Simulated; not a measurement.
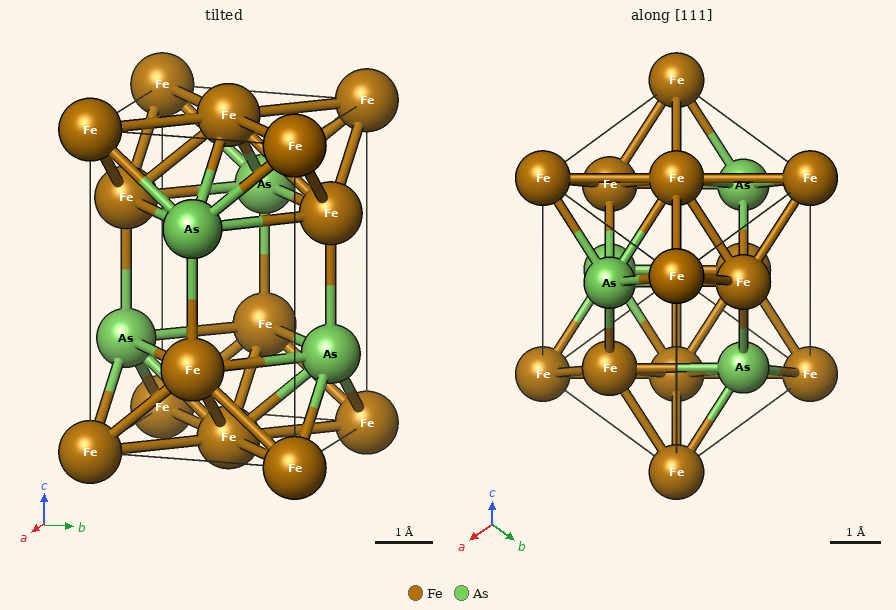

The structure above is drawn in ball-and-stick style and viewed slightly off an axis and along [111]. The parallelepiped is the conventional unit cell. Cell: a = 3.806 Å, b = 3.806 Å, c = 5.803 Å, α = 90.00°, β = 90.00°, γ = 90.00°.

State composition, symmetry and coordination.

- It has the composition Fe2As.
- The atoms follow space group P4/nmm (No. 129); the Bravais lattice is primitive tetragonal.
- It has 6 atoms to the cell (4 Fe, 2 As).
- Each As atom has nine Fe at about 2.5 to 2.7 Å around it. Fe takes two kinds of site: 2a with eight Fe and four As in a distorted cuboctahedral arrangement (about 2.5 to 2.7 Å to Fe, 2.5 Å to As); 2c with five As and four Fe (about 2.5 to 2.7 Å to As, 2.5 Å to Fe).
- The bonds build a three-dimensional framework.

Source of the structure: a structure as deposited in the Crystallography Open Database. Earlier steps of the study, as a rule a relaxation of our own, may have changed the cell and positions, so they can lie some per cent off the listed ones. It was run through an electronic-structure code as a DFT input.

At this level of theory the run's own cell isn't at rest (force components up to 0.7 eV/Å), so its distances can differ from those at equilibrium, the more so the softer the solid.

The r2SCAN single point behind this (6 atoms in its input) took 3.1 min of wall time on 4 threads of Arm Neoverse V2, with a peak memory of 1.3 GiB. The command was `dft run input.yaml --threads 4 --pin off --max-ram 7168MiB --backend cpu --events-out ev --progress --plain --runs-dir out`. The host was shared with other jobs. The program was a development build.
